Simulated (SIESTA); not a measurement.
## Energy of WO₃ along an even scaling of the cell

System: WO₃ (Pm-3m, 4 atoms in the cell).
Method: Kohn-Sham DFT of a periodic cell, LDA, PseudoDojo 0.4 standard, converted to PSML, no spin polarisation (SIESTA 5.4.2).

The 7 runs differ only in the geometry, by an even scaling of the cell at fixed fractional positions. The structure derives from a Materials Project entry.

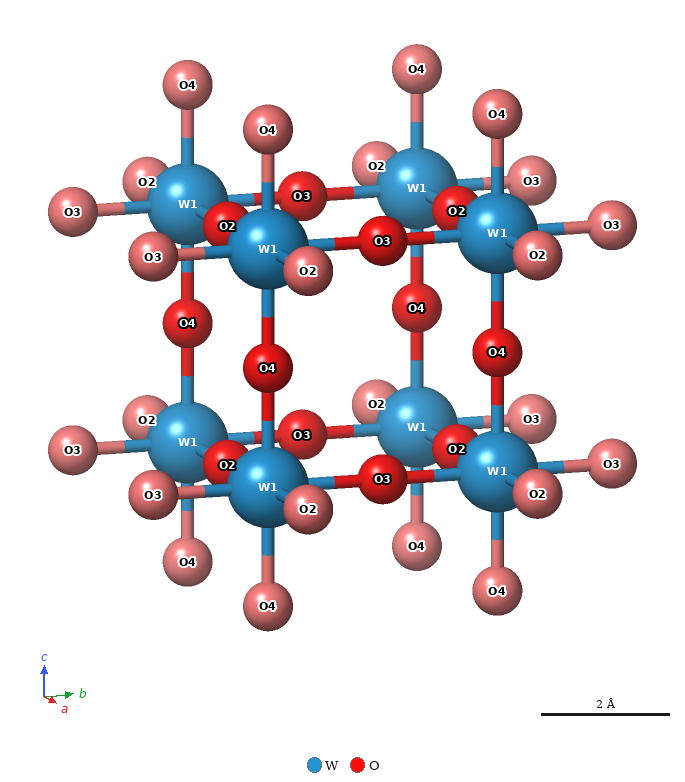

Figure 1. The structure of run 4 (ball-and-stick view of the cell of the calculation, seen slightly off an axis; neighbours outside the cell are drawn fainter; atoms are numbered from 1 in the order of the input). An atom can appear more than once, as a periodic image.

## Input of run 4
```
SystemName                      WO3
SystemLabel                     WO3
NumberOfSpecies                 2
NumberOfAtoms                   4
%block ChemicalSpeciesLabel
  1  74 W
  2   8 O
%endblock ChemicalSpeciesLabel

LatticeConstant                 1.0 Ang
%block LatticeVectors
     3.8062047500     0.0000000000     0.0000000000
     0.0000000000     3.8062047500     0.0000000000
     0.0000000000     0.0000000000     3.8062047500
%endblock LatticeVectors
AtomicCoordinatesFormat         Fractional
%block AtomicCoordinatesAndAtomicSpecies
     0.0000000000     0.0000000000     0.0000000000  1  W
     0.5000000000     0.0000000000     0.0000000000  2  O
     0.0000000000     0.5000000000     0.0000000000  2  O
     0.0000000000     0.0000000000     0.5000000000  2  O
%endblock AtomicCoordinatesAndAtomicSpecies

%block kgrid.MonkhorstPack
    7   0   0  0.0
    0   7   0  0.0
    0   0   7  0.0
%endblock kgrid.MonkhorstPack
XC.Functional                   LDA
XC.Authors                      PW92
PAO.BasisSize                   DZP
PAO.EnergyShift                 0.003 Ry
Mesh.Cutoff                     800 Ry
OccupationFunction              FD
ElectronicTemperature           0.05 eV
MaxSCFIterations                120
SCF.MustConverge                false
SCF.Mixer.Method                Pulay
SCF.Mixer.Weight                0.25
SCF.Mixer.History               8
SCF.DM.Tolerance                5.0e-05
SCF.H.Tolerance                 1.0e-03 eV
WriteForces                     true
Charge.Mulliken                 end
BandLinesScale                  ReciprocalLatticeVectors
%block BandLines
    1    0.000000   0.000000   0.000000  \Gamma
   11    0.000000   0.500000   0.000000  X
   11    0.500000   0.500000   0.000000  M
   15    0.000000   0.000000   0.000000  \Gamma
   18    0.500000   0.500000   0.500000  R
   15    0.000000   0.500000   0.000000  X
    1    0.500000   0.500000   0.000000  M
   11    0.500000   0.500000   0.500000  R
%endblock BandLines
%block PAO.Basis
  W 5
  n=5 0 2
    3.045 0.000
  n=6 0 2
    7.565 0.000
  n=5 1 2
    3.655 0.000
  n=6 1 1
    7.565
  n=5 2 2
    6.615 0.000
%endblock PAO.Basis
```

Command:
```bash
siesta < WO3.fdf > WO3.out 2>&1
```

Run 5 has the same physical settings and fractional positions; its lattice vectors (Å) are:
```
   3.831412    0.000000    0.000000
   0.000000    3.831412    0.000000
   0.000000    0.000000    3.831412
```

## Results, with one run withheld

| run | volume per atom (Å³) | free energy per atom, from the lowest run given (meV) | pressure (GPa) | gap on the mesh (eV) |
| --- | --- | --- | --- | --- |
| 1 | 12.958 | 50.45 | 19.34 | 0.39 |
| 2 | 13.234 | 23.11 | 12.59 | 0.37 |
| 3 | 13.510 | 6.64 | 6.62 | 0.35 |
| 4 | 13.785 | 0.00 | 1.21 | 0.34 |
| 5 | 14.061 | ? | ? | ? |
| 6 | 14.337 | 12.09 | −7.95 | 0.30 |
| 7 | 14.612 | 29.19 | −11.79 | 0.29 |

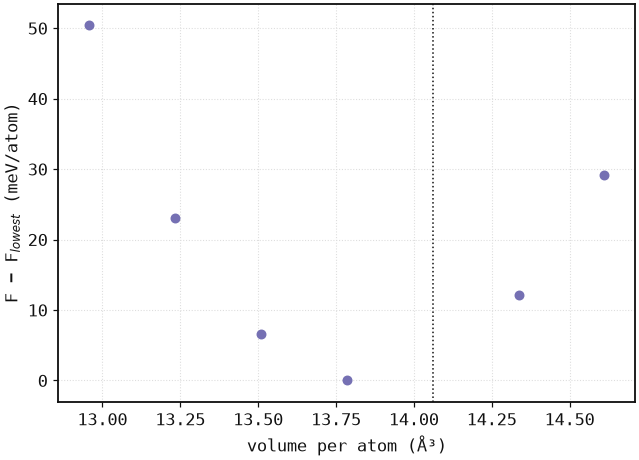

Figure 2. Free energy per atom of the runs given; the dotted line marks run 5.

Estimate the energy of run 5 from the others.

A cubic polynomial in V^(−2/3) (the Birch–Murnaghan form), fitted to the 6 runs given, misses them by at most 0.02 meV per atom. With x = V^(−2/3) − 0.17450 Å⁻², it reads F = 0.75939 + 1836.6 x + 8.1045e+05 x² + 6.653e+05 x³ (meV per atom). At run 5 it gives 2.08 meV per atom, and the run itself gives 2.13. The slope of the fit gives a pressure −dF/dV of −3.60 GPa there, and the run prints −3.58 GPa. The fit has its minimum at 13.853 Å³ per atom, where V d²F/dV² gives 250 GPa: the bulk modulus at this level, since symmetry fixes the shape and the positions. The gap on the mesh goes, without turning, from 0.39 eV in run 1 to 0.29 eV in run 7; run 5 has 0.32 eV. These are gaps of this functional on this mesh, which can miss the band edges; they aren't the measured gap.

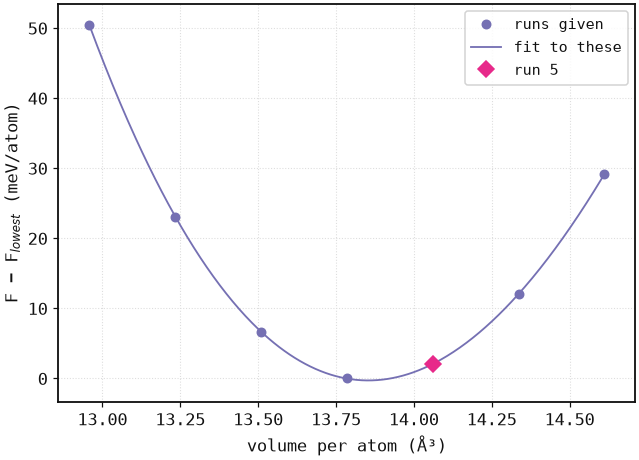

Figure 3. The fit and the withheld run.

## Some lines of the output (run 5)
```
[...]
outcell: Cell volume (Ang**3)        :     56.2441
stepf: Fermi-Dirac step function
siesta: Etot    =     -3395.539897
siesta: FreeEng =     -3395.539897
        iscf     Eharris(eV)        E_KS(eV)     FreeEng(eV)     dDmax    Ef(eV) dHmax(eV)
siesta: E_KS(eV) =            -3413.4137
siesta: E_KS - E_eggbox =     -3413.4137
siesta: Etot    =     -3413.413716
siesta: FreeEng =     -3413.416493
siesta:         Fermi =      -6.928198
siesta: Cell volume =         56.244053 Ang**3
    Orbital volume contribution        =           1.972577 eV
```

Notes: Points of doubt noted for this run: mulliken charges of long orbitals. Spin–orbit coupling is left out, which matters for W. With a small basis of atomic orbitals these values can differ much from converged plane-wave results.

Wall times with 4 atoms in the input: LDA single point (6 runs), 34 to 42 s each on one thread of Intel Xeon 6975P-C (Granite Rapids); LDA band structure, 47 s on one thread of Arm Neoverse V2. Each time covers all that its run computed. The hosts were shared with other jobs.
